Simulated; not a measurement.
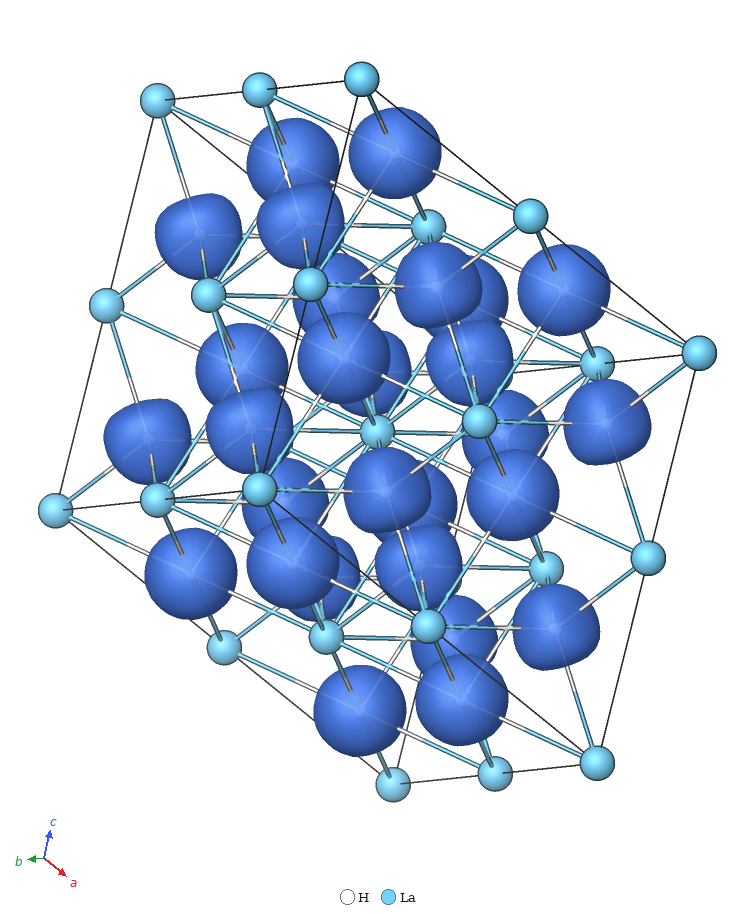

Figure. LaH3. Isosurface of the electron localisation function at 0.8 (blue), seen at an oblique angle. Only the valence region is drawn (cores and ρ < 0.01 e/Å³ removed). Sticks mark near contacts.

Space group Fm-3m (the run itself found I4/mmm); a cell that goes back to a database of computed crystals (as listed there, or changed since), not necessarily the ambient phase.

Level of theory: DFT PBE, scalar-relativistic, plane waves, PAW.

In a PAW calculation such maps are meaningful between the atoms, not at the nuclei.

**Describe the localisation domains.**

At this value the surface marks out 24 regions around hydrogen nuclei, counted in one cell of 32 atoms. Any copies at cell faces, edges or corners count once. Along the contacts the grid gives the following. La–H (2.41 Å): the ELF climbs to about 1 towards the hydrogen. La–H (2.78 Å): the ELF climbs to about 1 towards the hydrogen.

Time and hardware: the PBE single point behind this (32 atoms in its input) took 6.5 s on 8 threads of Arm Neoverse V2, with a peak memory of 1.9 GiB. The host was shared, so the time is rough. The program was a development build.
